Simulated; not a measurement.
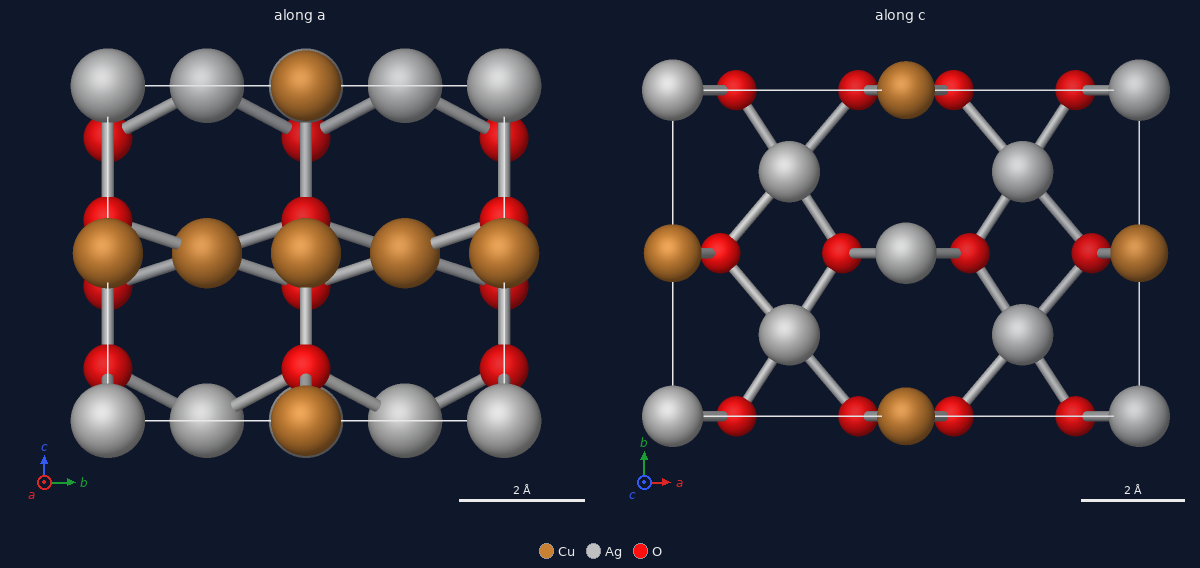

Crystal structure, ball-and-stick style, seen along the a axis and along the c axis. The wireframe shows the conventional unit cell.

Cu5Ag3O4, space group C2/m (No. 12), a = 10.79 Å, b = 6.34 Å, c = 6.38 Å, α = 90.00°, β = 122.79°, γ = 90.00°.

Run with an electronic-structure code, DFT PBE+U, scalar-relativistic, plane waves, PAW and these settings: E_cut = 420 eV, k-points about 0.15 Å⁻¹ apart, Gaussian smearing of 0.1 eV, U_eff = 4.00 eV on Cu d, no spin polarisation.

Question: Classify it as metallic or gapped, with the value.

Answer: A semiconductor at this level, with a gap of 0.31 eV on the k-mesh (the true edges may lie between mesh points, so the gap can be somewhat smaller).

The cell started as a structure as deposited in the Crystallography Open Database, with elements exchanged, so it need not be a known form of the compound. A relaxation with DFT PBE+U, scalar-relativistic, plane waves, PAW gave the geometry drawn.

Timing: a run of the PBE+U cell relaxation behind this (12 atoms in its input) took 8.8 min on 2 threads of Intel Xeon 6975P-C (Granite Rapids), with a peak memory of 3.3 GiB. The host was shared, and the program was a development build.
